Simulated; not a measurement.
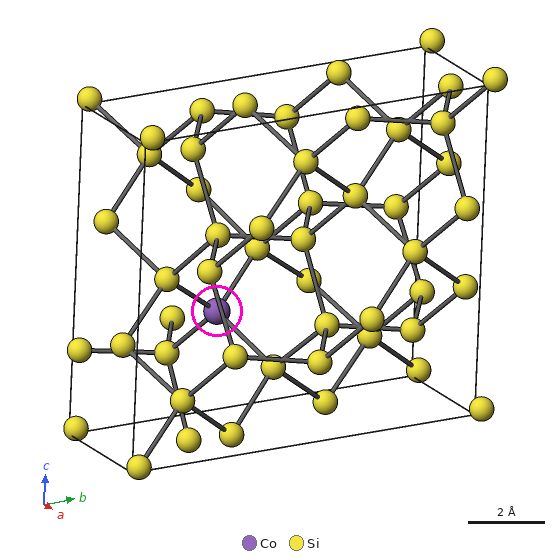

An orthographic ball-and-stick view of the structure, slightly off an axis. The lines enclose the supercell; boundary atoms appear with their images. The host is Si, in a cell of 36 sites, and the cell carries a charge of +1. A ring marks the defect's site.

> Describe the defect.

Cobalt on a silicon site (a substitutional impurity). It is bonded to four Si in a tetrahedral arrangement at about 2.3 Å.

The calculation used DFT PBE, scalar-relativistic, plane waves, PAW, with a kinetic-energy cutoff of 420 eV, k-grid 2×2×2, Gaussian smearing of 0.02 eV, collinear spins.

> Does the cell have a net magnetic moment?

No net moment in this solution.

The atoms were relaxed in the host's cell with DFT PBE, scalar-relativistic, plane waves, PAW.

Time and hardware: the PBE relaxation behind this (36 atoms in its input) took 51 s on 4 threads of Intel Xeon 6975P-C (Granite Rapids), with a peak memory of 2.1 GiB. The machine was shared, and the program was a development build.
